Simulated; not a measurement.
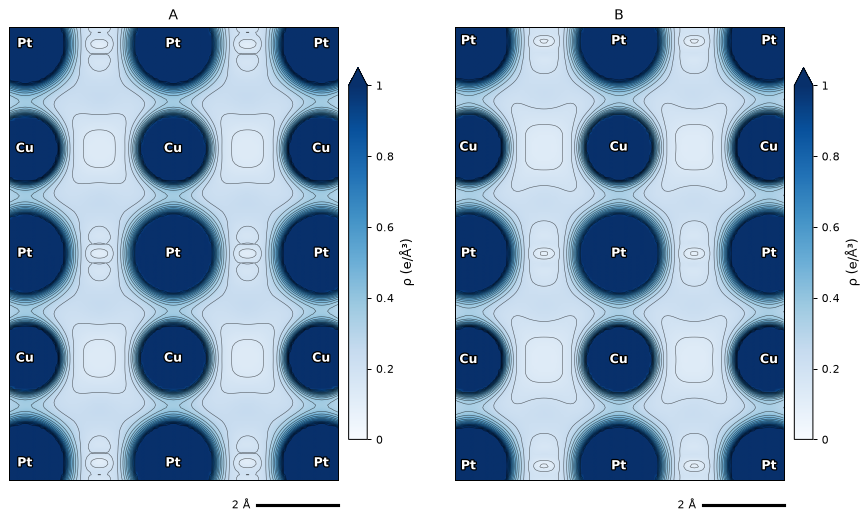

Cu$_{3}$Pt. The valence pseudo-density of two cells that differ in size, on the (101) plane of each (indices in the axes of the calculation cell), at one length scale and on one colour scale: B has 12.8 Å³ an atom and A 12.3.

Theory: Kohn-Sham DFT of a periodic cell, r2SCAN, built-in PAW.

The larger cell:

```
CELL_PARAMETERS angstrom
3.71000 0.00000 0.00000
0.00000 3.71000 0.00000
0.00000 0.00000 3.71000
ATOMIC_POSITIONS crystal
Pt 0.00000 0.00000 0.00000
Cu 0.50000 0.50000 0.00000
Cu 0.50000 0.00000 0.50000
Cu 0.00000 0.50000 0.50000
```

The smaller cell: a = 3.660 Å, b = 3.660 Å, c = 3.660 Å, α = 90.00°, β = 90.00°, γ = 90.00°.

What does the compression do to the bonding and the properties?

Answer. From the larger cell to the smaller, the shortest Cu–Pt contact goes from 2.62 to 2.59 Å, and the density at its midpoint from 0.36 to 0.39 e/Å³; the pressure goes from −3.5 to 4.3 GPa.

Time and hardware: of two timed runs behind this (r2SCAN single point; inputs of 4 atoms), the shorter needed 6.8 s of wall time and the longer 7.7 s, on one thread of Intel Xeon at 2.3 GHz. The hosts were shared with other jobs. The program was a development build.
